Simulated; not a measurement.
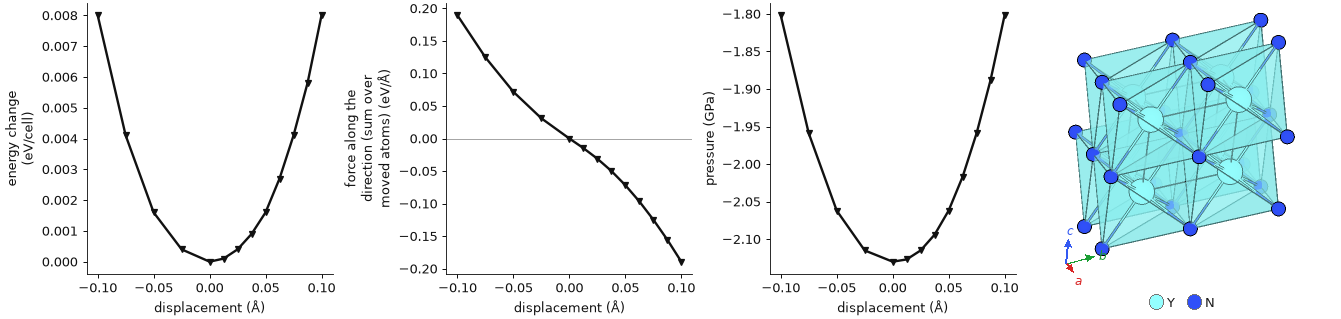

Figure. Energy change, force along the direction (sum over moved atoms) and pressure against displacement for YN, space group Fm-3m (No. 225). The cell is drawn beside the plot.

The points at displacement −0.075, −0.025, 0.05 and 0.1 follow from computed ones by symmetry.

The energy change is 0.0080 eV/cell at displacement −0.1000 Å and 0.0080 eV/cell at 0.1000 Å; the lowest computed point is at displacement 0.0000 Å (0.0000 eV/cell), and no other minimum shows. The force along the direction (sum over moved atoms) falls from 0.1892 eV/Å at displacement −0.1000 Å to −0.1892 eV/Å at 0.1000 Å, and changes sign near 0.000 Å. The pressure goes from −1.802 GPa at displacement −0.1000 Å to −1.802 GPa at 0.1000 Å, not monotonically, with a low of −2.130 GPa at 0.0000 Å. The harmonic force constant k (E = k x²/2 near the start) is 1.17 eV/Å².

Method: all atoms of one element of a crystal moved along a line, all else fixed, by plane-wave density functional theory with PAW datasets, free energies less that of the undisturbed cell, pressure positive in compression; scalar-relativistic. Level: PBEsol, no spin polarisation.

| setting | value |
| --- | --- |
| wave cutoff | 420 eV |
| k mesh | 12×12×12 |
| occupations | Gaussian |
| smearing width | 0.03 eV |
| k shift | (0, 0, 0) (mesh steps) |
| start | as given |
| moved element | Y |
| direction | (0.7071, −0.7071, 0) (Cartesian unit vector) |

Structure:
```xyz
2
Lattice="0.0000 2.4385 2.4385 2.4385 0.0000 2.4385 2.4385 2.4385 0.0000" Properties=species:S:1:pos:R:3 pbc="T T T"
Y     0.0000    0.0000    0.0000
N     2.4385    2.4385    2.4385
```

Note: reference crystal is not relaxed.

Run times: 9 of the runs behind this (PBEsol single point; inputs of 2 atoms) needed 1.6 to 9.3 s of wall time each (median 6.7 s), on one thread of Arm Neoverse V1 or Arm Neoverse V2. Launch command: `dft run input.yaml --threads 1 --pin off --max-ram 2560MiB --backend cpu --events-out ev --progress --plain --runs-dir out`. The hosts were shared, so the times are rough. The program was a development build.
